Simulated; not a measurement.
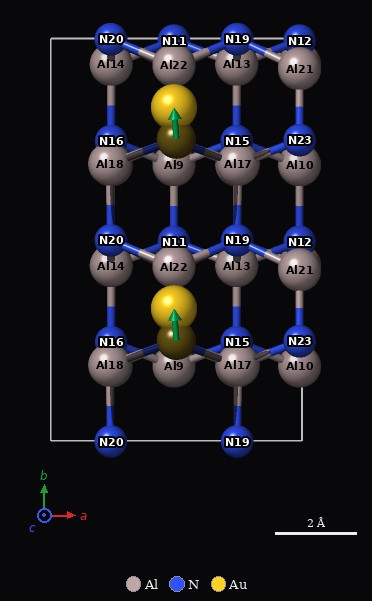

This is a constrained relaxation of a slab of composition Al12AuN12 (cut from the P6_3mc phase). The starting structure is drawn faded, the final one solid; green arrows show the displacements, at their true length.

Style: ball-and-stick. Shown: the 1 × 2 repeat of the cell, outlined in the plane, without the vacuum (origin shifted), along the c axis.

Case: Au put near a top N site. The slab is the (1 0 0) face of AlN with Au on it. 12 atoms are held fixed.

Level of theory: DFT PBE+D3(BJ), scalar-relativistic, plane waves, PAW. Settings: plane-wave cutoff 420 eV; k-point mesh 5 × 6 × 1; occupations gaussian; smearing width 0.05 eV; collinear spin; dipole correction; atoms relaxed in a fixed cell; force threshold 0.02 eV/Å; at most 70 steps.

> Atoms of which element are displaced furthest, and by how much?

Gold: up to 0.79 Å, against 0.16 Å for aluminium.

> What happened in the run?

Over 5 accepted moves (6 points after the start) the energy falls by 0.586 eV per cell of the calculation. The largest force component left free by the constraints goes from 1.2 to 0.018 eV/Å. The line search rejected the trial step at point 5 of the run, counted from 0. The atom that moves furthest is the Au atom (0.79 Å within the plane). Largest moves by element: Au 0.79 Å, Al 0.16 Å, N 0.08 Å. The cell stays as it was. Near-neighbour distances that change, for instance: Al–Au 2.869 → 2.420 Å, Au–N 2.081 → 2.324 Å, Al–N 1.770 → 1.852 Å, Al–N 1.969 → 1.943 Å. Bond angles that change, for instance: Al–N–Au 96.0° → 69.8°, N–Al–N 116.4° → 110.7°, Al–N–Au 114.1° → 118.8°.

Limits of the set-up: the periodic images lie only 5.0 Å apart, so the values are limited by the cell's size.

Timing: the PBE+D3(BJ) relaxation behind this (25 atoms in its input) took 7.9 min of wall time on 4 threads of Intel Xeon Platinum 8488C (Sapphire Rapids), with a peak memory of 2.8 GiB. Launch command: `dft run input.yaml --threads 4 --pin off --max-ram 10240MiB --backend cpu --events-out ev --progress --plain --runs-dir out`. The host was shared, and the program was a development build.
